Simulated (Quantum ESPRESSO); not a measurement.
## Single-point calculation of ZrN (part 2 of 2)

Continued. System: ZrN (Fm-3m, 2 atoms in the cell). Method: Kohn-Sham DFT of a periodic cell, PBE, SSSP 1.3 efficiency PBE, no spin polarisation (Quantum ESPRESSO 7.5); cutoff 816.34 eV, 10×10×10 k-mesh, fermi-dirac of 0.05 eV. The structure derives from an entry of the Crystallography Open Database. The volume is scaled by 1.06.

Geometry of the input (Å; fractional positions):
```
0.0000  2.3451  2.3451
2.3451  0.0000  2.3451
2.3451  2.3451  0.0000
Zr 0.5000  0.5000  0.5000
N  0.0000  0.0000  0.0000
```

**Log, continued**
```
          k =-0.3536-0.3536 0.3536 (  1380 PWs)   bands (ev):

   -33.1087 -11.7939 -10.9699 -10.9699   2.4977   9.2552  11.2063  11.2063
    19.2960  19.3533  19.3533  21.0087  23.5750  23.5750  28.3525

          k = 0.1414 0.0000 0.0000 (  1387 PWs)   bands (ev):

   -33.1990 -10.9820 -10.9200 -10.9200   0.8106  12.6994  13.6995  13.6995
    15.8056  16.9162  16.9162  18.1388  18.6603  20.1327  26.4615

          k = 0.2121 0.0707-0.0707 (  1366 PWs)   bands (ev):

   -33.1787 -11.1559 -10.9493 -10.9333   1.1320  11.7341  13.0068  13.1754
    15.8292  17.5354  17.5636  18.9124  19.4324  21.5138  27.6027

          k = 0.2828 0.1414-0.1414 (  1368 PWs)   bands (ev):

   -33.1489 -11.4093 -10.9769 -10.9566   1.6126  10.7884  12.0781  12.4126
    16.3492  18.2911  18.3801  20.3529  20.6966  22.7452  28.5006

          k = 0.3536 0.2121-0.2121 (  1373 PWs)   bands (ev):

   -33.1209 -11.6339 -10.9923 -10.9898   2.0820   9.9810  11.4845  11.7662
    17.2235  19.1277  19.1823  21.5614  21.8827  23.4627  28.1128

          k =-0.2828-0.4243 0.4243 (  1371 PWs)   bands (ev):

   -33.1056 -11.7519 -11.0197 -10.9898   2.3590   9.5217  11.2969  11.3762
    18.3304  19.3714  19.4513  21.6567  23.1577  23.6662  27.8892

          k =-0.2121-0.3536 0.3536 (  1377 PWs)   bands (ev):

   -33.1089 -11.7266 -11.0342 -10.9704   2.3159   9.5877  11.2940  11.4680
    18.5040  18.9312  19.2859  21.6380  23.0807  23.5681  28.0014

          k =-0.1414-0.2828 0.2828 (  1368 PWs)   bands (ev):

   -33.1295 -11.5670 -11.0265 -10.9414   1.9701  10.1853  11.5304  11.9430
    17.5854  18.0006  19.1747  20.7860  22.4963  22.8611  28.2879

          k =-0.0707-0.2121 0.2121 (  1366 PWs)   bands (ev):

   -33.1595 -11.3279 -10.9967 -10.9136   1.4739  11.1670  12.0611  12.6346
    16.9750  17.1219  18.3114  19.4227  21.5018  21.6705  28.3095

          k = 0.0000-0.1414 0.1414 (  1375 PWs)   bands (ev):

   -33.1872 -11.1033 -10.9489 -10.8979   1.0176  12.3089  12.8023  13.3246
    16.5584  16.6004  17.3350  18.5301  19.9611  20.4192  27.1290

          k = 0.2828 0.0000 0.0000 (  1375 PWs)   bands (ev):

   -33.1650 -11.1927 -10.9909 -10.9909   1.2380  11.1953  13.3559  13.3559
    14.9546  18.3378  18.3378  18.4998  19.2456  22.7877  28.4534

          k = 0.3536 0.0707-0.0707 (  1358 PWs)   bands (ev):

   -33.1405 -11.3587 -11.0283 -11.0263   1.4804  10.7825  12.7415  12.9956
    15.0543  18.8893  19.0324  19.4281  20.0123  23.7921  29.3724

          k = 0.4243 0.1414-0.1414 (  1364 PWs)   bands (ev):

   -33.1147 -11.5374 -11.0770 -11.0476   1.7691  10.5156  11.9224  12.3904
    15.7465  19.5813  19.6272  20.7017  21.0700  24.2565  28.1434

          k =-0.2121-0.4950 0.4950 (  1368 PWs)   bands (ev):

   -33.0973 -11.6482 -11.1389 -11.0416   2.0120  10.2418  11.5441  11.8509
    16.7944  19.5829  19.7281  21.8027  22.1617  24.3865  27.3073

          k =-0.1414-0.4243 0.4243 (  1382 PWs)   bands (ev):

   -33.0952 -11.6573 -11.1838 -11.0126   2.1254  10.0205  11.5191  11.6332
    18.0367  18.8891  19.1793  21.5226  23.3165  24.4637  27.4750

          k =-0.0707-0.3536 0.3536 (  1368 PWs)   bands (ev):

   -33.1091 -11.5750 -11.1808 -10.9713   2.0504  10.0881  11.4463  11.9480
    18.0484  18.3176  19.1574  20.4909  23.5594  23.7604  27.9953

          k = 0.0000-0.2828 0.2828 (  1362 PWs)   bands (ev):

   -33.1337 -11.4498 -11.1100 -10.9334   1.7988  10.5013  11.6378  12.3378
    17.5097  17.5537  19.1376  19.6123  22.7071  22.8156  29.1199

          k = 0.4243 0.0000 0.0000 (  1363 PWs)   bands (ev):

   -33.1228 -11.4141 -11.0777 -11.0777   1.4266  10.8446  13.2806  13.2806
    14.1259  18.9929  19.7017  19.7017  20.0208  24.4606  30.0608

          k = 0.4950 0.0707-0.0707 (  1367 PWs)   bands (ev):

   -33.1023 -11.5140 -11.1336 -11.1067   1.4690  11.0379  12.6492  13.0459
    14.5050  19.6593  20.1051  20.1702  20.6931  24.6913  28.0721

          k =-0.1414-0.5657 0.5657 (  1366 PWs)   bands (ev):

   -33.0870 -11.5640 -11.2320 -11.1046   1.6073  11.1694  11.9285  12.5192
    15.3952  19.9625  20.1179  21.0014  21.3889  25.0042  26.8985

          k =-0.0707-0.4950 0.4950 (  1366 PWs)   bands (ev):

   -33.0828 -11.5367 -11.3438 -11.0722   1.8044  10.7979  11.8004  11.9913
    16.6060  19.3716  19.6379  21.2365  22.3753  25.9712  26.8905

          k =-0.0000-0.4243 0.4243 (  1358 PWs)   bands (ev):

   -33.0913 -11.5301 -11.3359 -11.0214   1.9825  10.3240  11.6111  11.8847
    18.0088  18.7168  18.9258  20.6666  23.3756  25.7192  27.4341

          k = 0.5657 0.0000 0.0000 (  1359 PWs)   bands (ev):

   -33.0886 -11.5662 -11.1475 -11.1475   1.2885  11.4943  13.3806  13.3806
    13.5651  19.4404  20.4729  20.4729  20.6976  24.7143  27.0900

          k =-0.0707-0.6364 0.6364 (  1355 PWs)   bands (ev):

   -33.0787 -11.5888 -11.2062 -11.1549   1.2943  11.8100  12.5935  13.1649
    14.2822  20.0188  20.4216  20.5012  20.9974  25.0075  26.1643

          k = 0.0000-0.5657 0.5657 (  1348 PWs)   bands (ev):

   -33.0765 -11.5376 -11.3235 -11.1264   1.4881  11.6988  11.9063  12.6019
    15.2922  19.9713  20.1592  21.1293  21.1437  25.9695  26.0099

          k =-0.7071 0.0000 0.0000 (  1362 PWs)   bands (ev):

   -33.0755 -11.6186 -11.1740 -11.1740   1.1774  11.9908  13.3697  13.4514
    13.4514  19.6258  20.6550  20.6550  20.8545  25.0981  25.4949

          k = 0.2828 0.1414 0.0000 (  1353 PWs)   bands (ev):

   -33.1563 -11.2976 -11.0239 -10.9444   1.4284  11.0329  12.4702  12.8643
    15.8686  18.0883  18.5237  19.0068  20.4791  22.7770  28.6384

          k = 0.3536 0.2121-0.0707 (  1368 PWs)   bands (ev):

   -33.1285 -11.4844 -11.0855 -10.9695   1.7899  10.4622  11.8173  12.3185
    16.4065  18.6701  19.3235  19.9685  21.7374  23.6725  28.6079

          k =-0.2828-0.4243 0.5657 (  1365 PWs)   bands (ev):

   -33.1058 -11.6376 -11.1154 -11.0021   2.0798  10.0483  11.4704  11.8195
    17.2509  19.2856  19.3875  21.1863  22.7297  24.0679  27.7558

          k =-0.2121-0.3536 0.4950 (  1368 PWs)   bands (ev):

   -33.0971 -11.6959 -11.1225 -11.0179   2.1902   9.8876  11.4958  11.5060
    18.1551  18.5948  19.7002  21.8425  23.1188  24.1087  27.5336

          k = 0.4243 0.1414-0.0000 (  1361 PWs)   bands (ev):

   -33.1181 -11.4638 -11.1160 -11.0433   1.6005  10.7160  12.4719  12.6216
    15.2329  19.3988  19.5587  19.8691  20.8955  24.4048  28.8952

          k =-0.2121-0.4950 0.6364 (  1368 PWs)   bands (ev):

   -33.0976 -11.5518 -11.1896 -11.0748   1.7486  10.7459  11.8831  12.2569
    15.9379  19.5421  19.9702  20.5000  21.9865  24.7823  27.5157

          k =-0.1414-0.4243 0.5657 (  1372 PWs)   bands (ev):

   -33.0868 -11.5852 -11.2540 -11.0814   1.8821  10.6148  11.7001  11.9038
    16.9468  18.7579  20.0909  21.3426  22.4320  25.3901  27.1255

          k =-0.0707-0.3536 0.4950 (  1366 PWs)   bands (ev):

   -33.0900 -11.5662 -11.2797 -11.0504   1.9534  10.4168  11.6459  11.8590
    17.7573  18.2334  19.7463  20.9139  23.0203  25.4853  27.3722

          k = 0.0000-0.2828 0.4243 (  1368 PWs)   bands (ev):

   -33.1060 -11.5320 -11.2152 -11.0041   1.9227  10.3500  11.6180  12.0882
    16.9922  19.1885  19.2097  20.2051  22.8678  24.4659  27.9571

          k =-0.1414-0.5657 0.7071 (  1359 PWs)   bands (ev):

   -33.0872 -11.5540 -11.1898 -11.1444   1.4504  11.3927  12.5200  12.6036
    14.8877  19.8754  20.1826  20.4344  21.2892  24.9202  27.0291

          k =-0.0707-0.4950 0.6364 (  1368 PWs)   bands (ev):

   -33.0785 -11.5310 -11.2935 -11.1517   1.5574  11.5258  11.9309  12.3198
    15.7280  19.3498  20.4818  20.7073  21.6857  25.7399  26.6662

          k =-0.0000-0.4243 0.5657 (  1362 PWs)   bands (ev):

   -33.0796 -11.4382 -11.4321 -11.1107   1.7510  10.9835  11.8725  11.9762
    16.8627  18.5389  20.1940  20.9236  22.2808  26.9032  27.0156

          k =-0.7071 0.1414 0.0000 (  1366 PWs)   bands (ev):

   -33.0754 -11.5775 -11.2178 -11.1891   1.3352  11.9449  12.4881  12.6347
    14.7988  20.0140  20.2170  20.6581  21.1898  25.5979  25.7713

          k =-0.1414-0.4243 0.7071 (  1364 PWs)   bands (ev):

   -33.0837 -11.5150 -11.2992 -11.1290   1.7365  11.0074  11.8530  12.0220
    16.6608  18.6589  20.3294  20.5769  22.3553  25.8677  27.2914

          k =-0.0707-0.3536 0.6364 (  1368 PWs)   bands (ev):

   -33.0783 -11.4712 -11.3605 -11.1606   1.7329  11.0984  11.8697  11.9320
    17.5394  17.6355  20.4877  20.8359  22.1336  26.9870  27.0854

          k =-0.7071 0.2828 0.0000 (  1366 PWs)   bands (ev):

   -33.0752 -11.4685 -11.3311 -11.2134   1.6093  11.5655  11.8925  12.0169
    16.5589  18.4470  20.5828  20.6631  21.8420  26.7938  26.8851

     the Fermi energy is    16.6007 ev

!    total energy              =    -119.59684122 Ry
     estimated scf accuracy    <          1.8E-10 Ry
     smearing contrib. (-TS)   =      -0.00049781 Ry
     internal energy E=F+TS    =    -119.59634341 Ry

     The total energy is F=E-TS. E is the sum of the following terms:
     one-electron contribution =      -8.08520897 Ry
     hartree contribution      =      13.93188226 Ry
     xc contribution           =     -23.26698112 Ry
     ewald contribution        =    -102.17603558 Ry

     convergence has been achieved in  11 iterations

     negative rho (up, down):  6.209E-02 0.000E+00

     Forces acting on atoms (cartesian axes, Ry/au):

     atom    1 type  1   force =    -0.00000000   -0.00000000    0.00000000
     atom    2 type  2   force =     0.00000000    0.00000000    0.00000000

     Total force =     0.000000     Total SCF correction =     0.000000

     Computing stress (Cartesian axis) and pressure

     negative rho (up, down):  6.209E-02 0.000E+00
          total   stress  (Ry/bohr**3)                   (kbar)     P=     -138.71
  -0.00094290   0.00000000   0.00000000         -138.71        0.00        0.00
   0.00000000  -0.00094290   0.00000000            0.00     -138.71        0.00
   0.00000000   0.00000000  -0.00094290            0.00        0.00     -138.71

=------------------------------------------------------------------------------=
   JOB DONE.
=------------------------------------------------------------------------------=
```

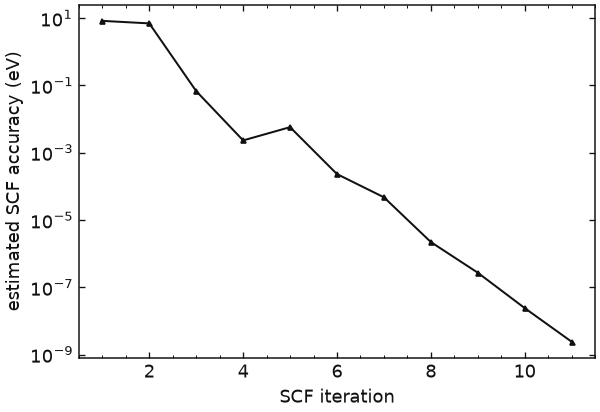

Fig. 1: Convergence of the self-consistent field: estimated SCF accuracy against the iteration. The field takes 11 iterations in all.

**Summary**

```csv
quantity,value
outcome,converged
space group (tolerance 0.01 Å),Fm-3m (225)
electrons treated,17
free energy,−1627.1979 eV
Fermi energy,16.601 eV
gap on the k-point mesh,none (metallic)
pressure,−13.87 GPa
largest force (length of the vector),under 0.001 eV/Å
wall time,17 s
peak memory,0.18 GiB
```

**Remarks**

Notes on the run: negative rho. The cell holds an odd number of electrons but the run has no spin polarisation. The cell is under a tension of 13.9 GPa at this level, so it is not at its volume of zero pressure.

Hardware used: one thread of Intel Xeon Platinum 8488C (Sapphire Rapids). The host was shared with other jobs.
